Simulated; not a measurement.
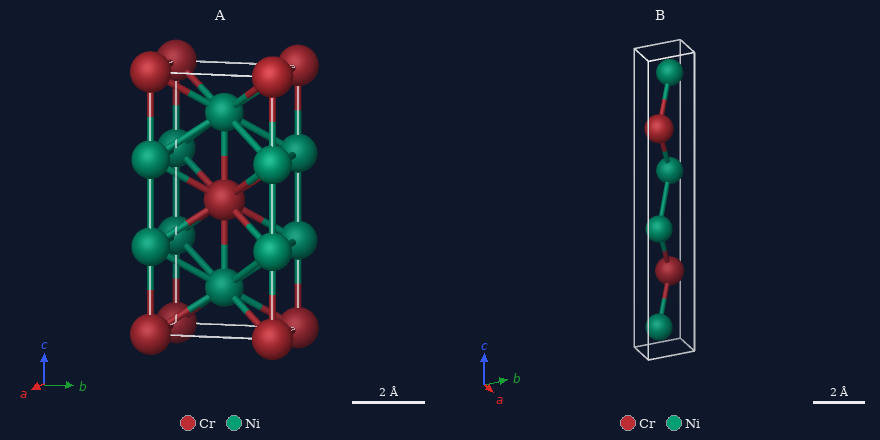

Two structures of CrNi2, each relaxed to rest (conventional cells in solid outline, small ones repeated, not to one scale). Method: DFT PBE, scalar-relativistic, plane waves, PAW, without spin polarisation (spin-restricted runs, not always the ground states).

### Name structures A and B.

A: 6 atoms a cell on a body-centred orthorhombic lattice, Immm. B: 6 atoms a cell on a primitive hexagonal lattice, P6_3/mmc.

### What is the energy order of the two?

A is lower, by 94 meV/atom at this level of theory (energies at zero smearing). Volumes: A 10.9, B 11.1 Å³/atom.

One or both may be structure types tried for this composition rather than known phases.

Time and hardware: of two timed runs behind this (PBE cell relaxation), the shorter needed 2.6 min of wall time and the longer 2.8 min, on 1 to 4 threads of AMD EPYC 7R43 (Zen 3) or Arm Neoverse V1. Shared hosts; development build.
